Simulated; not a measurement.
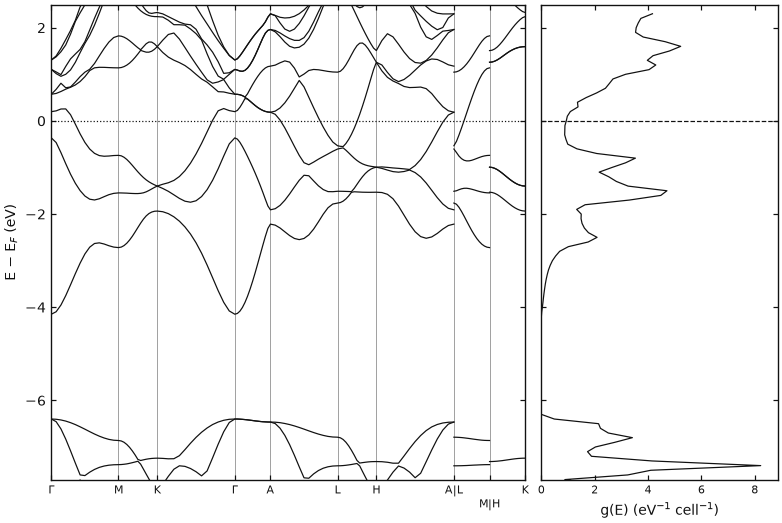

Band structure and density of states. Energies are counted from the Fermi level.

Which of these calculations gave it?
A. SnO2, space group P4_2/mnm (No. 136), 6 atoms in the cell; r2SCAN
B. Ti2O, space group P-3m1, 3 atoms in the cell; r2SCAN
C. AlCu, space group Pm-3m, 2 atoms in the cell; r2SCAN
D. SiO2, space group P6_322, 12 atoms in the cell; LDA

Answer. B. A metal: 2 bands cross the Fermi level along this path. The last band that the electron count would fill rises to 0.48 eV above the Fermi level between Γ and A, leaving holes there, and the next band dips to 0.55 eV below it between L and H, holding electrons: an overlap of 1.03 eV. Bands cross the Fermi level on Γ–M, K–Γ, A–L, L–H, H–A and L–M, and not on M–K, Γ–A and H–K. A hexagonal (primitive) lattice: the path Γ–M–K–Γ–A–L–H–A|L–M|H–K runs through the special points of its Brillouin zone.

Method: DFT r2SCAN, scalar-relativistic, plane waves, PAW, no spin polarisation, 18×18×10 k mesh, Gaussian smearing of 0.1 eV.

Wall times: r2SCAN single point (3 runs, 2 to 6 atoms), 43 s to 2.6 min each on 1 to 2 threads; LDA single point (12 atoms), 62 s on 2 threads. They ran on various Arm Neoverse and Intel Xeon processors. Each time covers all that its run computed. The hosts were shared with other jobs. The program was a development build.
